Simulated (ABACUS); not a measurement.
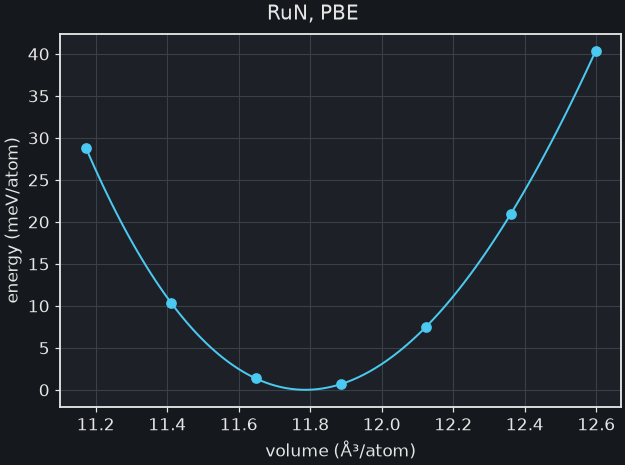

Plotted: energy against volume for RuN, space group F-43m (No. 216).

Starting cell:
```cif
data_structure
_symmetry_space_group_name_H-M 'P 1'
_symmetry_Int_Tables_number 1
_cell_length_a 3.2274
_cell_length_b 3.2274
_cell_length_c 3.2274
_cell_angle_alpha 60.000
_cell_angle_beta 60.000
_cell_angle_gamma 60.000
_cell_volume 23.77
loop_
_atom_site_label
_atom_site_type_symbol
_atom_site_fract_x
_atom_site_fract_y
_atom_site_fract_z
_atom_site_occupancy
Ru1 Ru 0.00000 0.00000 0.00000 1
N1 N 0.25000 0.25000 0.25000 1
```

Calculation (ABACUS 3.10.1): DFT in plane waves or numerical atomic orbitals with pseudopotentials, no spin polarisation; energies at scaled volumes of the given cell, shape and fractions fixed, counted from the fit's minimum, third-order Birch-Murnaghan fit. Level: PBE.

- k mesh: 10×10×10
- occupations: Fermi–Dirac
- smearing width: 0.05 eV
- potentials: PseudoDojo NC SR 0.4.1 PBE standard
- wave cutoff: 1143 eV
- density cutoff: 4572 eV
- program settings: basis pw

This calculation gives: equilibrium volume 11.79 Å³/atom and bulk modulus 262 GPa.

Now Ru is replaced by B on all its sites, which gives BN in the same structure. The second calculation uses k mesh 13×13×13. How do these quantities change?

The equilibrium volume falls from 11.79 to 5.95 Å³/atom (−50 %) and the bulk modulus rises from 262 to 371 GPa (+42 %).

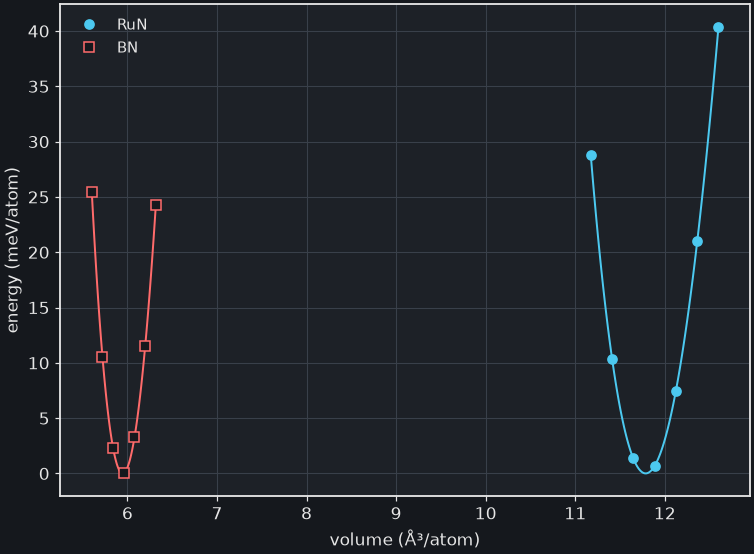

The two results together.

V0 and the bulk modulus come from third-order Birch–Murnaghan fits.

Cost: 16 timed runs behind this (PBE equation of state; inputs of 2 atoms) took 3.5 to 47 s of wall time each (median 6.6 s), on 4 MPI ranks of Intel Xeon Platinum 8259CL (Skylake/Cascade Lake) or Intel Xeon Platinum 8581C (Emerald Rapids). Launch command: `OMP_NUM_THREADS=1 mpirun -np 4 abacus > log`. The hosts were shared, so the times are rough.
